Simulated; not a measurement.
**Single-point calculation, with input and output: As**

System: As (slab, 2 atoms in the cell).
Method: DFT PBE+D3(BJ), scalar-relativistic, plane waves, PAW, no spin polarisation.

The structure derives from an entry of the Crystallography Open Database. Figures and captions count atoms from 1; the log counts them from 0 in places.

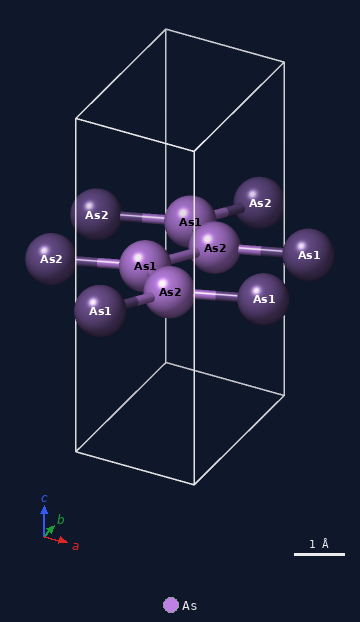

Fig. 1: The structure as given in the input (ball-and-stick view of the 1 × 2 repeat of the cell, with the vacuum cut short, seen slightly off an axis; neighbours outside the cell are drawn fainter; atoms are numbered from 1 in the order of the input).

The input
```yaml
crystal:
  lattice:
    - [3.406, 0.0, 0.0]
    - [-1.703, 2.9496825253, 0.0]
    - [0.0, 0.0, 28.5742413766]
  atoms:
    - { symbol: As, position: [0.3333333333, 0.6666666667, 0.5] }
    - { symbol: As, position: [0.6666666667, 0.3333333333, 0.5] }
  periodic: [true, true, false]
basis:
  ecutwfc: 420
kpoints:
  mp_grid: { grid: [9, 9, 1] }
hamiltonian:
  xc: pbe
  dispersion: d3bj
scf:
  occupations: { method: gaussian, width: 0.02 }
output:
  forces: true
  stress: true
  eigenvalues: true
  write_density: true
  write_potential: true
  elf: true
  volumetric_format: npy
```

Machine: 1 thread of Intel Xeon @ 2.90GHz (Ice Lake), 192 GiB of memory available, shared host.

Command:
```bash
dft run input.yaml --threads 1 --pin off --max-ram 3072MiB --backend cpu --events-out ev --progress --plain --runs-dir out
```

The program's output
```
Engine: dft, x86_64-unknown-linux-gnu
Pseudopotentials: kind: paw
Pseudopotential: As, paw, valence charge 15, recommended cutoff 420 eV (normal), As.paw
Functional definition: PBE
  parameter kappa = 0.804
  parameter beta = 0.06672455060314922
  exchange = pbe_x(kappa = kappa, mu = beta*pi^2/3)
  correlation = pbe_c(beta = beta)
Crystal: 2 atoms, lattice volume = 287.075 Å³
Basis set: ecut = 420 eV, 5603 PW (Γ), exchange–correlation on 48×48×384 points (8 copies of the dense FFT grid, shifted against one another)
Bands: 19, of which v1, the nominal top of the filled ones, is band 15 counted from 1 (14 counted from 0)
Symmetry: 24 space group operations
Space group: P6/mmm (ITA 191), of the structure as read, at distance tolerance 6.6e-5 Å
k-points: 12 of 81
Non-local potential: As, projectors of the file, l = 0: 2, l = 1: 2, l = 2: 3, l = 3: 1
PAW form: soft (Blöchl's): semilocal exchange-correlation on the pseudo side does not see the compensation charge
PAW one-centre angular grid: As, 590 points (default); XC on 64 Gauss nodes
Initial density: superposition of atomic densities (neutral atoms: chi_scale 0, normalization atom), corrected by the library's trained network
Initial wavefunctions: pseudopotential atomic-orbital guess
Functional: x = pbe(κ = 0.804, μ = 0.2195149727645171), c = pbe(β = 0.06672455060314922)
SCF iter   1: F=—  HF=-9705.080259 eV  |F-HF|=—  |Δ(HF+E_count)|=         —  Δρ=1.58e-3  dr2=2.00e-2  ethr=1.77e-3  ⟨swp⟩=12.8  Hψ=1704  notcnv=0
preconditioner: auto → none  [insulator: Δε(μ)=0.151 eV  Ē_g=10.703 eV  σ=0.020 eV  W_gap=1.00  n_scr=16 (ndim 8)  ℏωp=6.4 eV  f_vac=0.842  D(μ)=0.00/eV (n_scr^D=0)  ε∞_Penn≈1.4]
SCF iter   2: F=—  HF=-9705.075432 eV  |F-HF|=—  |Δ(HF+E_count)|=   4.83e-3  Δρ=8.28e-4  dr2=3.69e-3  ethr=6.65e-5  ⟨swp⟩=4.2  Hψ=696  notcnv=0  defer=2
SCF iter   3: F=—  HF=-9705.077053 eV  |F-HF|=—  |Δ(HF+E_count)|=   1.62e-3  Δρ=1.17e-4  dr2=5.35e-5  ethr=1.23e-5  ⟨swp⟩=4.2  Hψ=398  notcnv=0  defer=2
SCF iter   4: F=—  HF=-9705.077181 eV  |F-HF|=—  |Δ(HF+E_count)|=   1.27e-4  Δρ=4.19e-5  dr2=2.82e-6  ethr=1.78e-7  ⟨swp⟩=3.6  Hψ=545  notcnv=0  defer=2
SCF iter   5: F=—  HF=-9705.077189 eV  |F-HF|=—  |Δ(HF+E_count)|=   8.30e-6  Δρ=5.94e-6  dr2=1.36e-7  ethr=9.40e-9  ⟨swp⟩=3.4  Hψ=541  notcnv=0  defer=2
SCF iter   6: F=-9705.077189 eV  HF=-9705.077189 eV  |F-HF|=2.12e-8  |Δ(HF+E_count)|=   9.98e-8  Δρ=2.17e-6  dr2=1.01e-8  ethr=3.33e-10  ⟨swp⟩=20.8  Hψ=2408  notcnv=0
SCF 1 converged in 6 iterations: F = -9705.077189 eV  dr2 = 1.01e-8
  greatest PAW one-centre occupation: 1.000 electrons in one spin orbital (limit 2), on the As atom at site 1 (counted from 0), in its partial waves of l = 2
```

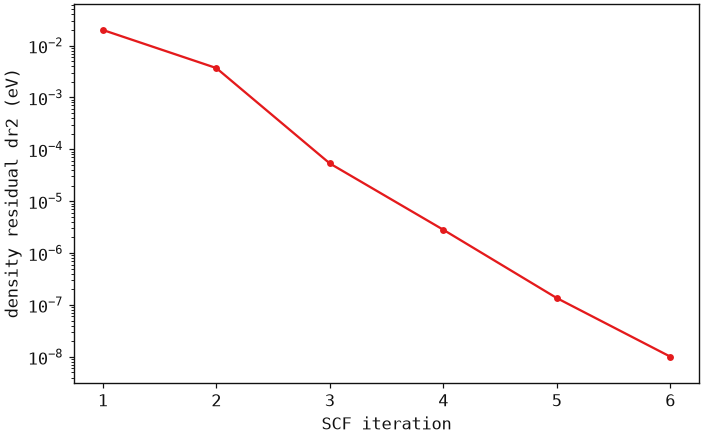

Fig. 2: Convergence of the self-consistent field: density residual dr2 against the SCF iteration. The residual falls at every step.

```
WARN: The output density's exchange-correlation potential varies sharply where the density is thin. Do not read a vacuum level from v_tot or v_xc, or from such a field of the output density. On a cell that repeats whose density bears no net charge and no dipole along the vacuum's axis use v_es (v_loc + v_h of the components); under efield.dipole_correction with no amplitude use v_es + v_field, which holds any external_charges[].barrier, or the levels of the report's work_function block, which leave it out; under a non-zero efield.amplitude the vacuum is tilted and has no level; on a cell that repeats and bears such a dipole with no correction it is tilted too, and efield.dipole_correction with no amplitude gives each side of its ramp a level where efield: is served; in a cell that repeats whose density bears a net charge (total_charge, or a fill off its count) it is curved and has none; of a slab under crystal.periodic whose density bears no net charge use v_es, which has a level on each side, short of where the two are joined; of another it falls or rises all the way out and has none; of a slab beside external_charges read slab_vacuum_level instead, which it has where they leave it neutral. The grid or the basis barely resolves most such structure, and the values can differ between equally converged runs; as a rule a tighter scf.convergence.dr2_threshold does not remove it. Where the density itself ripples (under the LDA too) a higher basis.ecutwfc lessens it. The files hold the spikes' plane waves up to the density's cutoff. Files: v_tot_of_output_density and the like, and their columns of v_z.tsv (output.write_potential); v_xc_of_output_density and the like, and their columns of v_comp_z.tsv (output.write_potential_components). Measured: with its Gaussian average of σ = 0.25 Å subtracted twice, the exchange-correlation potential is over 0.1 eV at 1 of the grid points where the equally averaged density (valence and model cores) is under 1e-3 e/Å³, and 0.157 eV at the most among them, at an averaged density of 7.4e-10 e/Å³. See output.write_potential in the manual, Limitations
SCF converged after 6 iterations
Free energy (F): -9705.077189 eV
Harris-Foulkes:  -9705.077189 eV  (|F-HF|=2.12e-8)
Internal energy: -9705.077189 eV  (E = F + TS)
E sigma→0 (E₀):  -9705.077189 eV
Fermi energy:    -3.452384 eV
--- Per-component energies (eV) ---
  E_band       = -938.216471
  E_kinetic    = 226.164033
  E_local      = -56337.216406  (includes V_loc(G=0)·N_el)
  E_nonlocal   = -1338.752556
  E_hartree    = 28107.733579
  E_xc         = -166.101504
  E_vxc        = -168.510570  (∫ρ·V_xc dr)
  E_paw        = -3670.784156  (= ΣΔE_a)
  E_vpaw       = 464.637985  (= ΣTr[D̂ρ^β])
  E_aug_tail   = 0.000014  (compensation charges beyond the density's cutoff)
  E_ewald      = 23474.369100
  E_disp       = -0.489293  (pairwise vdW)
  E_smearing   = -0.000000  (= −TS)
  E_closure    = -0.000000  (closes the sum)
  Σ components = -9705.077189   (vs F -9705.077189, Δ=0.00e0)
--- Forces (eV/Å), atoms counted from 1 ---
  atom   1  As     0.00000000     0.00000000     0.00000000
  atom   2  As     0.00000000    -0.00000000     0.00000000
  max |Σ_I F_I| component: 4.63e-18 eV/Å
--- 2D stress c σ (N/m, compression-positive) ---
       50.381377       0.000000       0.000000
        0.000000      50.381377       0.000000
        0.000000       0.000000       0.000000
  P = ½ c Tr σ = 50.3814 N/m
--- Band table (eV; the first three rows and the last of 12) ---
  k-point 0: bands = ["-41.3511", "-41.3511", "-41.1705", "-41.0352", "-41.0352", "-40.9871", "-40.9871", "-40.6786", "-40.6786", "-40.5451", "-22.5334", "-10.6095", "-8.5853", "-8.5853", "-4.0972", "-2.1110", "-2.1110", "-1.7626", "-0.3199"]
  k-point 1: bands = ["-41.3968", "-41.3863", "-41.1919", "-41.0397", "-41.0282", "-40.9357", "-40.9233", "-40.6872", "-40.6744", "-40.5484", "-22.3384", "-10.4057", "-10.0872", "-8.9960", "-3.3569", "-1.7321 (-1.7321°)", "-1.5478 (-1.5478°)", "-1.3026", "-0.1109"]
  k-point 2: bands = ["-41.4816", "-41.4659", "-41.2033", "-41.0505", "-41.0088", "-40.8365", "-40.8134", "-40.7104", "-40.6639", "-40.5576", "-21.7579", "-12.5828", "-9.8049", "-9.8023", "-3.9237", "-0.9368 (-0.9368°)", "-0.7142 (-0.7142°)", "0.5223", "0.6960"]
  k-point 11: bands = ["-41.7327", "-41.3495", "-41.3495", "-41.0895", "-40.8627", "-40.8627", "-40.6577", "-40.6577", "-40.6288", "-40.5524", "-18.0126", "-18.0126", "-13.5037", "-6.0730", "-6.0730", "-0.1024", "1.8138", "1.8138", "2.2267"]
  ° read free of the cell's end (the report's vacuum.weakly_bound_levels)
```

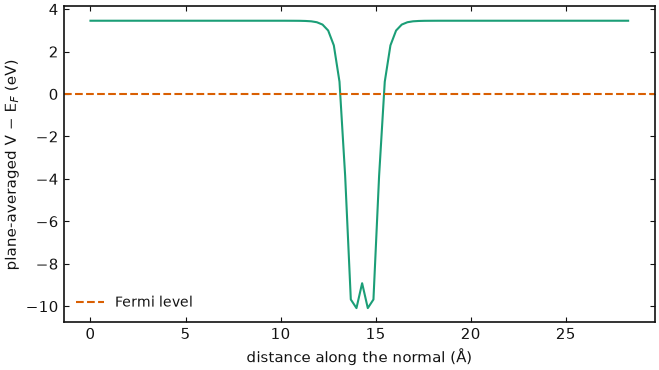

Fig. 3: Plane average of the electrostatic potential energy of an electron across the cell, from the Fermi level. The vacuum level lies 3.45 eV above the Fermi level.

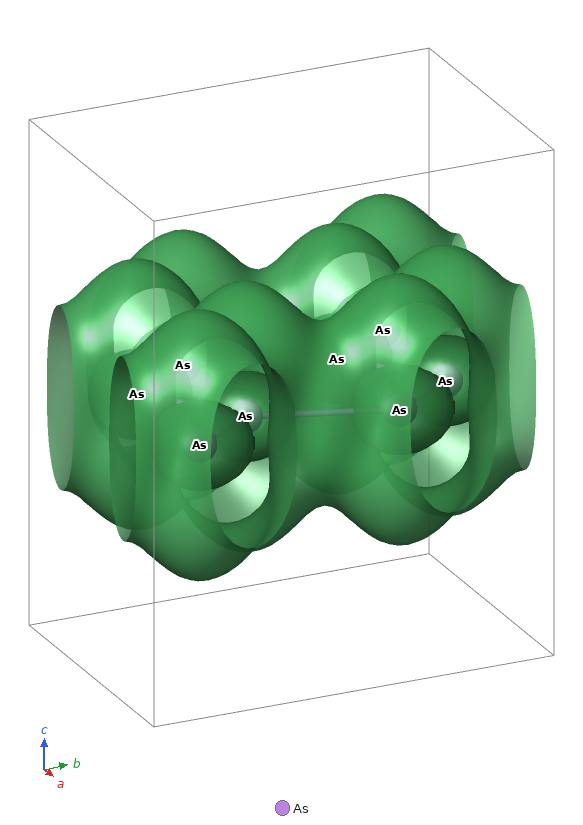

Fig. 4: Isosurface of the electron localisation function at 0.5 (green), seen slightly off an axis. Core shells and regions of very low density are left out. Sticks mark near contacts. Counts are for one cell; the picture repeats the cell along the surface.  Values along some short contacts: As–As (1.97 Å): the ELF peaks at about 0.70 between the atoms. In a PAW calculation such maps are meaningful between the atoms, not at the nuclei.

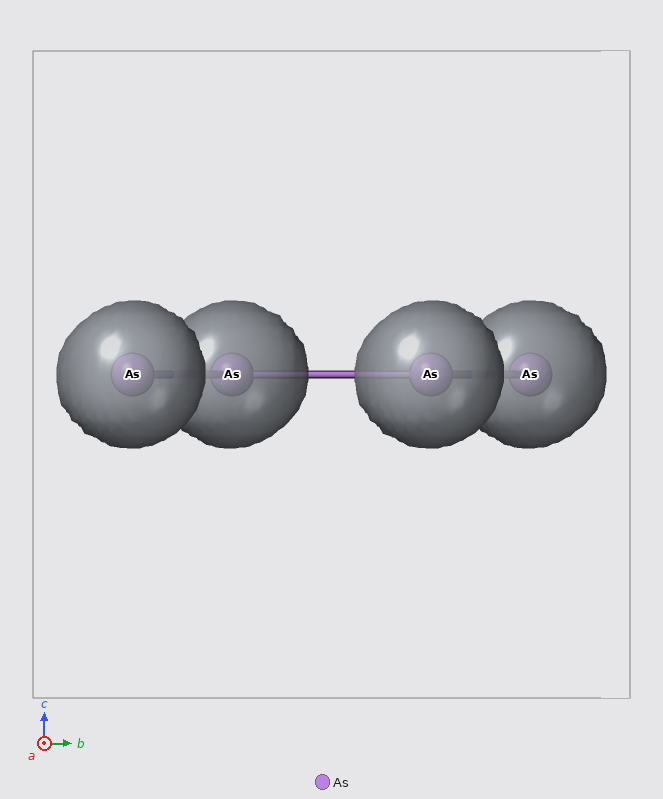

Fig. 5: Isosurface of the valence electron density at 1.5 e/Å³ (grey), seen along the a axis. Sticks mark near contacts. At this value the density breaks into separate islands; it holds about 70 % of the electrons treated as valence. It is pinched off along the As–As (1.97 Å) contacts. On the grid the lowest density along these lines, outside the cores, is 1.1 e/Å³ (As–As, 1.97 Å).

Results in brief

- outcome: converged
- electrons treated: 30
- free energy: −9705.0772 eV
- vacuum level above the Fermi level, top face: 3.45 eV
- vacuum level above the Fermi level, bottom face: 3.45 eV
- Fermi energy: −3.452 eV
- gap on the k-point mesh: 0.19 eV
- vacuum level above the Fermi level (upper face): 3.45 eV
- largest force (length of the vector): under 0.001 eV/Å
- wall time: 5.3 s
- peak memory: 0.5 GiB

Warnings of the run: the exchange-correlation potential is rough where the density is thin.
